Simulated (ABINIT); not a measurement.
# SrO (P6_3/mmc) in ABINIT: band structure with LDA

Aim: the band structure of SrO with LDA.

Program: ABINIT 10.8.3 (patched build). These are calculated values, not measurements. Logs are shortened: lines on timing, memory, paths and dates and some standing lists are left out, and cuts for length are marked. The log counts tension as positive stress, the text compression.

### 1 The structure

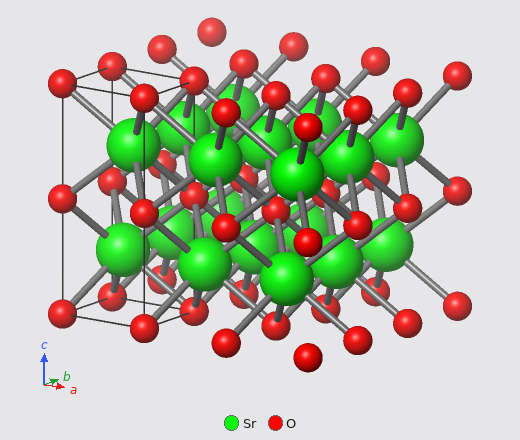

The structure, seen slightly off an axis (strontium green, oxygen red).

Measurements of this composition are mostly on another form, of space group No. 225.

### 2 Band structure, LDA

The input, run.abi:

```
# Datasets: ground state, then fixed potential
ndtset 2

# Pseudopotentials
pp_dirpath "./"
pseudos "Sr.LDA_PW-JTH.xml, O.LDA_PW-JTH.xml"

# Structure
acell 6.7147413324 6.7147413324 11.7490017557
rprim
     1.0000000000     0.0000000000     0.0000000000
    -0.5000000000     0.8660254038     0.0000000000
     0.0000000000     0.0000000000     1.0000000000
ntypat 2
znucl 38 8
natom 4
typat 1 1 2 2
xred
     0.6666666667     0.3333333333     0.7500000000
     0.3333333333     0.6666666667     0.2500000000
     0.0000000000     0.0000000000     0.5000000000
     0.0000000000     0.0000000000     0.0000000000

# Plane-wave basis
ecut 23.0
pawecutdg 45.0

# Exchange and correlation
ixc 7

# Bands and occupations
occopt 3
tsmear 0.00183747

# SCF cycle
nstep 100

# Output
iomode 3
prtwf 0
prteig 0
prtebands 0
prtden1 1
prtvha1 1
prtvclmb1 1
prtpot1 1

# Dataset 1
kptopt1 1
ngkpt1 9 9 5
nshiftk1 1
shiftk1 0.0 0.0 0.0
nband1 20
tolvrs1 1.0e-9

# Dataset 2: bands along G-M-K-G-A-L-H-A
iscf2 -2
getden2 1
nband2 26
nbdbuf2 4
tolwfr2 1.0e-11
kptopt2 -7
ndivsm2 8
prteig2 1
kptbounds2
     0.0000000000     0.0000000000     0.0000000000
     0.5000000000     0.0000000000     0.0000000000
     0.3333333333     0.3333333333     0.0000000000
     0.0000000000     0.0000000000     0.0000000000
     0.0000000000     0.0000000000     0.5000000000
     0.5000000000     0.0000000000     0.5000000000
     0.3333333333     0.3333333333     0.5000000000
     0.0000000000     0.0000000000     0.5000000000
```

Potentials or basis: JTH PAW LDA v2.0.

On the command line:

```console
$ abinit run.abi > log 2>&1
```

run.abo:

```text
.Version 10.8.3 of ABINIT
 DATASET    1 : space group P6_3/m m c (#194); Bravais hP (primitive hexag.)
================================================================================
 Values of the parameters that define the memory need for DATASET  1.
     intxc =       0    ionmov =       0      iscf =      17    lmnmax =      18
     lnmax =       6     mgfft =      54  mpssoang =       3    mqgrid =    3548
     natom =       4  nloc_mem =       2    nspden =       1   nspinor =       1
    nsppol =       1      nsym =      24    n1xccc =       1    ntypat =       2
    occopt =       3   xclevel =       1
       mpw =        2433          nfft =       48600          nkpt =          36
 PAW method is used; the additional fine FFT grid is defined by:
   mgfftf=        72    nfftf =    145800
================================================================================
================================================================================

 DATASET    2 : space group P6_3/m m c (#194); Bravais hP (primitive hexag.)
================================================================================
 Values of the parameters that define the memory need for DATASET  2.
     intxc =       0    ionmov =       0      iscf =      -2    lmnmax =      18
     lnmax =       6     mgfft =      54  mpssoang =       3    mqgrid =    3548
     natom =       4  nloc_mem =       2    nspden =       1   nspinor =       1
    nsppol =       1      nsym =      24    n1xccc =       1    ntypat =       2
    occopt =       3   xclevel =       1
       mpw =        2444          nfft =       48600          nkpt =          97
 PAW method is used; the additional fine FFT grid is defined by:
   mgfftf=        72    nfftf =    145800
================================================================================
================================================================================

--------------------------------------------------------------------------------
------------- Echo of variables that govern the present computation ------------
--------------------------------------------------------------------------------
 -outvars: echo values of preprocessed input variables --------
            acell      6.7147413324E+00  6.7147413324E+00  1.1749001756E+01 Bohr
              amu      8.76200000E+01  1.59994000E+01
             ecut      2.30000000E+01 Hartree
           getden1          0
           getden2          1
             iscf1         17
             iscf2         -2
                       outvar_i_n : Printing only first  50 k-points.
[... 1330 lines left out ...]

 ----iterations are completed or convergence reached----

 Mean square residual over all n,k,spin=   45.295E-13; max=  99.926E-13
 reduced coordinates (array xred) for    4 atoms
       0.666666666667      0.333333333333      0.750000000000
       0.333333333333      0.666666666667      0.250000000000
       0.000000000000      0.000000000000      0.500000000000
       0.000000000000      0.000000000000      0.000000000000

 cartesian coordinates (angstrom) at end:
    1      1.77664404390197     1.02574591701938     4.66297798181841
    2     -0.00000000000000     2.05149183403875     1.55432599393947
    3      0.00000000000000     0.00000000000000     3.10865198787894
    4      0.00000000000000     0.00000000000000     0.00000000000000
 length scales=  6.714741332400  6.714741332400 11.749001755700 bohr
              =  3.553288087804  3.553288087804  6.217303975758 angstroms
 Eigenvalues (hartree) for nkpt=  97  k points:
 kpt#   1, nband= 26, wtk=  1.00000, kpt=  0.0000  0.0000  0.0000 (reduced coord)
  -1.02803   -1.02393   -0.44571   -0.38581   -0.35492   -0.35492   -0.35421   -0.35290
  -0.35290   -0.29638    0.07144    0.13630    0.13630    0.14510    0.14510    0.17393
   0.27928    0.35293    0.35929    0.39954    0.39954    0.44355    0.44355    0.47647
   0.47647    0.48398
 kpt#   2, nband= 26, wtk=  1.00000, kpt=  0.0313  0.0000  0.0000 (reduced coord)
  -1.02798   -1.02390   -0.44543   -0.38701   -0.35533   -0.35508   -0.35421   -0.35291
  -0.35182   -0.29674    0.07200    0.13533    0.13650    0.14483    0.14495    0.17368
   0.28108    0.34984    0.36006    0.40044    0.40324    0.44391    0.44419    0.47542
   0.47695    0.48251
 kpt#   3, nband= 26, wtk=  1.00000, kpt=  0.0625  0.0000  0.0000 (reduced coord)
  -1.02784   -1.02381   -0.44457   -0.39020   -0.35642   -0.35552   -0.35422   -0.35295
  -0.34911   -0.29782    0.07362    0.13261    0.13708    0.14405    0.14448    0.17297
   0.28626    0.34262    0.36236    0.40314    0.41224    0.44493    0.44607    0.47245
   0.47840    0.47846
 kpt#   4, nband= 26, wtk=  1.00000, kpt=  0.0938  0.0000  0.0000 (reduced coord)
  -1.02759   -1.02366   -0.44314   -0.39463   -0.35812   -0.35618   -0.35424   -0.35307
[... 454 lines left out ...]
  -1.02585   -1.02585   -0.42381   -0.42381   -0.35528   -0.35528   -0.35423   -0.35423
  -0.31746   -0.31746    0.11303    0.11303    0.13906    0.13906    0.13968    0.13968
   0.33887    0.33887    0.38856    0.38856    0.43610    0.43610    0.43783    0.43783
   0.50054    0.50107
 kpt#  96, nband= 26, wtk=  1.00000, kpt=  0.0175  0.0175  0.5000 (reduced coord)
  -1.02596   -1.02596   -0.42392   -0.42392   -0.35427   -0.35427   -0.35399   -0.35399
  -0.31756   -0.31756    0.11273    0.11273    0.13950    0.13950    0.13965    0.13965
   0.33897    0.33897    0.38930    0.38930    0.43591    0.43591    0.43632    0.43632
   0.49919    0.49954
 kpt#  97, nband= 26, wtk=  1.00000, kpt=  0.0000  0.0000  0.5000 (reduced coord)
  -1.02600   -1.02600   -0.42395   -0.42395   -0.35391   -0.35391   -0.35391   -0.35391
  -0.31760   -0.31760    0.11263    0.11263    0.13965    0.13965    0.13965    0.13965
   0.33901    0.33901    0.38954    0.38954    0.43587    0.43587    0.43587    0.43587
   0.49844    0.49844

== END DATASET(S) ==============================================================
================================================================================

 -outvars: echo values of variables after computation  --------
            acell      6.7147413324E+00  6.7147413324E+00  1.1749001756E+01 Bohr
           etotal1    -9.4882745363E+01
            fcart1    -5.0125631984E-30  8.6820141356E-30 -0.0000000000E+00
                       5.0125631984E-30 -8.6820141356E-30 -0.0000000000E+00
                      -0.0000000000E+00 -0.0000000000E+00 -0.0000000000E+00
                      -0.0000000000E+00 -0.0000000000E+00 -0.0000000000E+00
            rprim      1.0000000000E+00  0.0000000000E+00  0.0000000000E+00
                      -5.0000000000E-01  8.6602540380E-01  0.0000000000E+00
                       0.0000000000E+00  0.0000000000E+00  1.0000000000E+00
           strten1     1.8887828252E-04  1.8887828221E-04  2.2113649274E-04
                       0.0000000000E+00  0.0000000000E+00  0.0000000000E+00
           xangst      1.7766440439E+00  1.0257459170E+00  4.6629779818E+00
                      -6.8573446789E-17  2.0514918340E+00  1.5543259939E+00
                       0.0000000000E+00  0.0000000000E+00  3.1086519879E+00
                       0.0000000000E+00  0.0000000000E+00  1.7256485062E-16
             xred      6.6666666667E-01  3.3333333333E-01  7.5000000000E-01
                       3.3333333333E-01  6.6666666667E-01  2.5000000000E-01
                       0.0000000000E+00  0.0000000000E+00  5.0000000000E-01
                       0.0000000000E+00  0.0000000000E+00  2.7755575616E-17
 Calculation completed.
```

Wall time 2.9 min (1 thread of Arm Neoverse V1, shared host); peak memory 0.19 GiB.

What came out:

- Free energy: -2581.8910 eV
- Pressure: -5.9 GPa
- Band gap on the k mesh: 2.87 eV, direct
- Band gap along the path: 2.87 eV, direct
- Valence electrons inside the program's atomic spheres: Sr 7.33; O 4.47

Levels at the corners of the path, in eV from the valence-band top:
| point | band 12 | band 13 | band 14 | band 15 | band 16 | band 17 | band 18 | band 19 | band 20 | band 21 |
| --- | --- | --- | --- | --- | --- | --- | --- | --- | --- | --- |
| Γ | -1.02 | -1.02 | -0.78 | -0.78 | 0.00 | 2.87 | 4.87 | 5.04 | 6.14 | 6.14 |
| M | -1.48 | -1.44 | -1.35 | -0.53 | -0.24 | 2.93 | 5.57 | 5.90 | 8.16 | 8.65 |
| K | -1.45 | -1.45 | -1.43 | -1.43 | -0.57 | 4.54 | 4.54 | 7.42 | 7.73 | 7.95 |
| Γ | -1.02 | -1.02 | -0.78 | -0.78 | 0.00 | 2.87 | 4.87 | 5.04 | 6.14 | 6.14 |
| A | -1.67 | -0.93 | -0.93 | -0.93 | -0.93 | 4.49 | 4.49 | 5.87 | 5.87 | 7.13 |
| L | -1.77 | -1.26 | -1.26 | -0.99 | -0.99 | 4.18 | 4.18 | 6.62 | 6.62 | 9.19 |
| H | -2.18 | -1.13 | -1.13 | -0.68 | -0.68 | 4.89 | 4.89 | 6.66 | 6.66 | 8.53 |
| A | -1.67 | -0.93 | -0.93 | -0.93 | -0.93 | 4.49 | 4.49 | 5.87 | 5.87 | 7.13 |

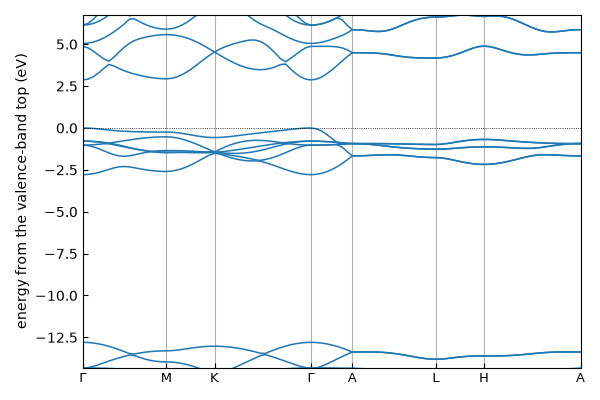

Bands along the path. Deeper bands lie below the picture.

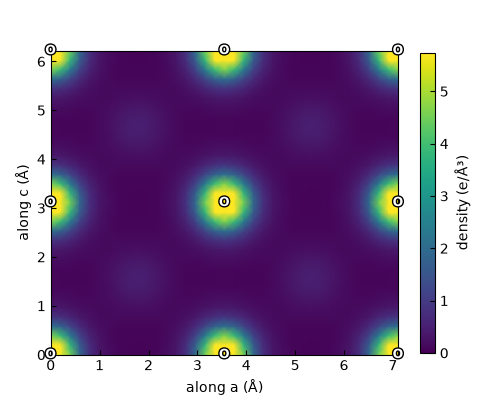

Electron density as the program wrote it (valence pseudo-density with compensation charges) in the ac plane at y = 0.000 (fractional), which holds O.

### 3 For comparison

An earlier run on the cell as given: functional PBE; potentials or basis JTH PAW PBE v2.0; cutoff 626 eV; k mesh 9 × 9 × 5; occupations fermi-dirac, width 0.05 eV; no spin polarisation.

* Pressure: 1.2 GPa
* Band gap on the k mesh: 3.08 eV, direct
* Valence electrons inside the program's atomic spheres: Sr 7.34; O 4.50
